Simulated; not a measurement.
CdTe (2 atoms in the cell), run with an electronic-structure code.

```
crystal:
  lattice:
    - [0.0, 3.2788487491, 3.2788487491]
    - [3.2788487491, 0.0, 3.2788487491]
    - [3.2788487491, 3.2788487491, 0.0]
  atoms:
    - { symbol: Cd, position: [0.0, 0.0, 0.0] }
    - { symbol: Te, position: [0.25, 0.25, 0.25] }
basis:
  ecutwfc: 500
kpoints:
  mp_grid: { grid: [8, 7, 9] }
hamiltonian:
  xc: r2scan
scf:
  occupations: { method: gaussian, width: 0.02 }
  max_iter: 60
output:
  forces: true
  eigenvalues: true
  stress: true
```

Launched with:
```bash
dft run input.yaml --threads 1 --pin off --max-ram 3072MiB --backend cpu --events-out ev --progress --plain --runs-dir out
```

### How does the iteration go?

Converged, in 6 iterations. The residual falls at every step. The input holds an odd setting (a mesh that breaks the symmetry). The SCF closed; whether the result suffers isn't judged here.

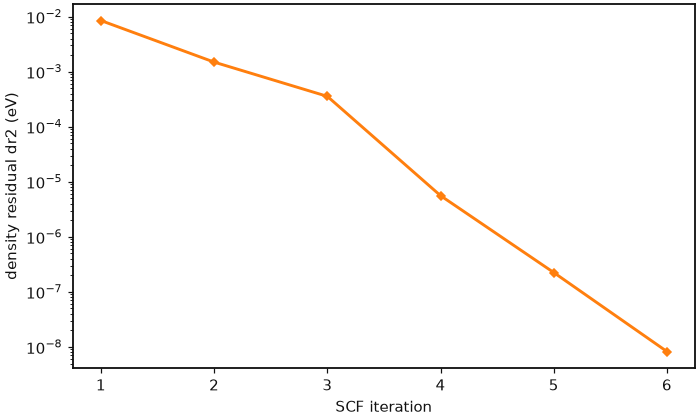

SCF iterations of a calculation: density residual dr2. The starting density is a sum of atomic densities corrected by a trained network.

Timing: the run behind this (2 atoms in its input) took 32 s of wall time on one thread of Intel Xeon 6975P-C (Granite Rapids), with a peak memory of 0.9 GiB. The host was shared with other jobs. The program was a development build.
